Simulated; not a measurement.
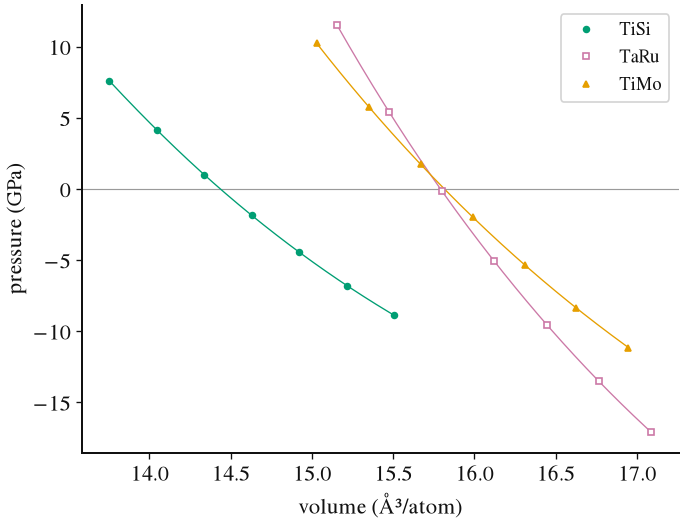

The picture above shows the pressure against volume, with one curve for each compound, for TaRu, TiMo and TiSi (all in space group Cmmm (No. 65)).

How it was computed, with an electronic-structure code: all-electron LAPW DFT, no spin polarisation; energies at scaled volumes of the given cell, shape and fractions fixed, counted from the fit's minimum, third-order Birch-Murnaghan fit. Level: r2SCAN.

```json
{"setting": "occupations", "value": "Fermi–Dirac"}
{"setting": "smearing width", "value": "0.05 eV"}
{"setting": "potentials", "value": "all electron LAPW, scalar relativistic"}
```

Settings that differ: TiSi: k mesh 10×10×7; TaRu: k mesh 10×10×7; TiMo: k mesh 10×10×6.

Order the curves by fitted bulk modulus, smallest first.

TiSi 143.0, TiMo 183.1, TaRu 256.3 GPa.

For TiSi: how does the pressure vary with volume?

It falls from 7.62 GPa at volume 13.75 Å³/atom to −8.88 GPa at 15.51 Å³/atom, and changes sign near 14.44 Å³/atom.

For TaRu: how does the pressure vary with volume?

It falls from 11.52 GPa at volume 15.15 Å³/atom to −17.10 GPa at 17.09 Å³/atom, and changes sign near 15.79 Å³/atom.

For TiMo: how does the pressure vary with volume?

It falls from 10.24 GPa at volume 15.03 Å³/atom to −11.14 GPa at 16.95 Å³/atom, and changes sign near 15.82 Å³/atom.

Caveats: the atomic fractions, and in a volume scan the shape, are frozen while scaling, which makes layered, chain and framework solids too stiff.

Time and hardware: 3 timed runs behind this (r2SCAN equation of state; inputs of 2 atoms) needed 1.8 to 8.7 min of wall time each, on one thread of Intel Xeon Platinum 8259CL (Skylake/Cascade Lake) or Intel Xeon Platinum 8488C (Sapphire Rapids). The hosts were shared, so the times are rough. The program was a development build.
